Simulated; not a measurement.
A series of calculations on EuAl$_{2}$Ge$_{2}$

**1. Relaxation**

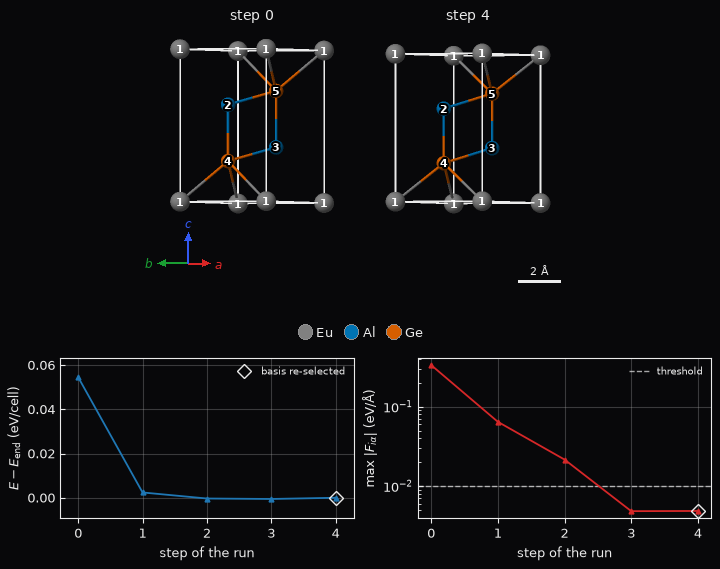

First and last geometry of a relaxation of a crystal of EuAl2Ge2 (built on the EuAl2Ge2-type type), with the history of the run. A ball-and-stick model of the cell of the calculation, seen from a free direction.

Computed with an electronic-structure code, DFT PBE, scalar-relativistic, plane waves, PAW. Settings: plane-wave cutoff 420 eV; k-point mesh 8 × 8 × 4; occupations gaussian; smearing width 0.05 eV; collinear spin; cell and atoms relaxed; force threshold 0.01 eV/Å; at most 60 steps.

> What do the curves and the structures tell?

It converged. The energy falls by 54.5 meV per cell of the calculation in 3 accepted moves (4 points after the start). The largest force component goes from 0.34 to 0.0049 eV/Å. The pressure goes from −0.59 to 0.00 GPa. The SCF was repeated once at an unchanged geometry on a basis and grid sized afresh for the cell, which shifted the energy by 0.6 meV per cell of the calculation at most. The largest moves relative to the cell, 0.046 Å, are those of Al2 and Al3. Al3 goes along +c. By element the largest moves are Al 0.046 Å, Ge 0.039 Å. Eu stays in place. The volume changes by −1.7 %, with a = b 4.228 → 4.258 Å (+0.7 %), c 7.344 → 7.118 Å (−3.1 %). Some distances before and after: Al2–Ge4 2.717 → 2.626 Å, Eu1–Ge4 3.138 → 3.089 Å, Al2–Ge5 2.535 → 2.570 Å. Bond angles that change, for instance: Ge4–Eu1–Ge5 95.3° → 92.9°, Ge4–Eu1–Ge4 84.7° → 87.1°. The space group stays P-3m1 (No. 164).

Limits of the set-up: 4f states are treated without a Hubbard U.

**2. A change**

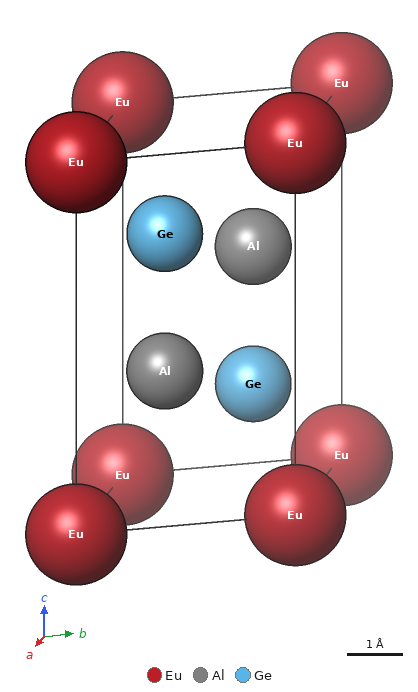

Reference structure: solid EuAl2Ge2 (built on the EuAl2Ge2-type type). The picture is a spheres-only view of the cell of the calculation, seen slightly off an axis.

Theory: DFT PBE, scalar-relativistic, plane waves, PAW. (plane-wave cutoff 420 eV; k-point mesh 8 × 8 × 4; occupations gaussian; smearing width 0.05 eV; collinear spin)

The variant: The cell is strained by +1.6 % roughly along [1 1 0], −0.1 % along [0 2 3], −1.3 % along [3 −2 1] (volume +0.2 %) and atoms are displaced by up to 0.04 Å (root mean square over those that move 0.03 Å) relative to the cell: Eu 0.02 Å along [1 −3 −1]. No relaxation follows.

Predict the response.

It costs 6.6 meV per atom. Pressure: 0.0 GPa before, −0.1 GPa after. The principal stresses (compression positive) are 1.1 GPa along [2 −2 1], −0.1 GPa roughly along [0 1 1], −1.3 GPa roughly along [3 3 −1]. The largest force is 0.35 eV/Å, on a Ge atom. The forces mostly point back along the displacements (cosine −0.95). The absolute magnetisation stays at 7.09 μB per cell. Some distances before and after: Eu–Ge 3.089 → 3.032 to 3.155 Å, Al–Ge 2.570 → 2.544 to 2.627 Å, Al–Ge 2.626 → 2.625 to 2.635 Å. The space group (tolerance 0.01 Å) goes from P-3m1 (No. 164) to P1 (No. 1).

The changed structure in the same view:

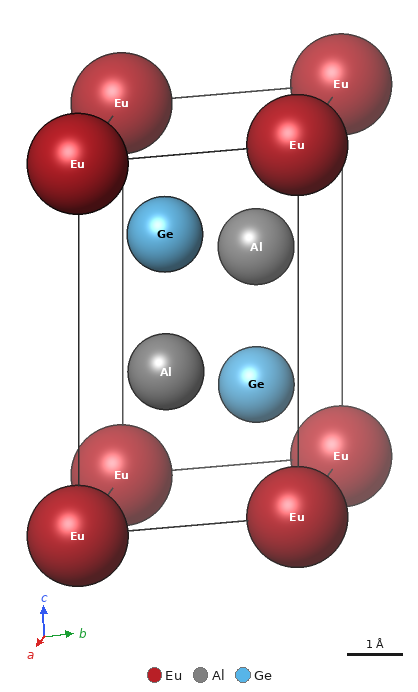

Limits of the set-up: 4f states are treated without a Hubbard U.

**3. Distortion**

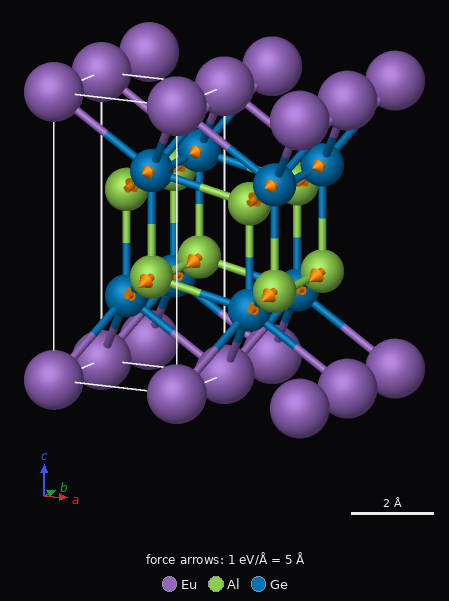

A changed version of solid EuAl₂Ge₂ (built on the EuAl2Ge2-type type), with the computed forces as orange arrows. Besides, the cell is strained by +3.0 % along [1 2 0] and none across it (volume +3.0 %). A ball-and-stick model of the cell of the calculation, repeated 2 × 2 × 1 with one cell outlined, seen slightly off an axis.

The calculation used DFT PBE, scalar-relativistic, plane waves, PAW. Settings: plane-wave cutoff 420 eV; k-point mesh 8 × 8 × 4; occupations gaussian; smearing width 0.05 eV; collinear spin.

How do the forces relate to the distortion?

The atoms keep their fractional coordinates. No relaxation follows. The energy rises by 7.4 meV per atom. Pressure: 0.0 GPa before, −1.7 GPa after. The principal stresses (compression positive) are −0.7 GPa roughly along [0 −1 3], −0.9 GPa along a, −3.4 GPa roughly along [1 2 0]. The largest forces, 0.1 eV/Å, act on 2 Al atoms of the calculation's cell. The absolute magnetisation per cell goes from 7.09 to 7.08 μB (net moment 6.86 and 6.86 μB). Some distances before and after: Al–Ge 2.570 → 2.588 to 2.641 Å, Eu–Ge 3.089 → 3.104 to 3.148 Å. The space group (tolerance 0.01 Å) goes from P-3m1 (No. 164) to C2/m (No. 12).

Limits of the set-up: 4f states are treated without a Hubbard U.

Wall times with 5 atoms in the input: PBE cell relaxation, 30 s; PBE single point (2 runs), 18 to 50 s each. They ran on 4 threads of Arm Neoverse V2. Launch command: `dft run input.yaml --threads 4 --pin off --max-ram 7168MiB --backend cpu --events-out ev --progress --plain --runs-dir out`. This isn't a like-for-like benchmark. The hosts were shared, so the times are rough. The program was a development build.
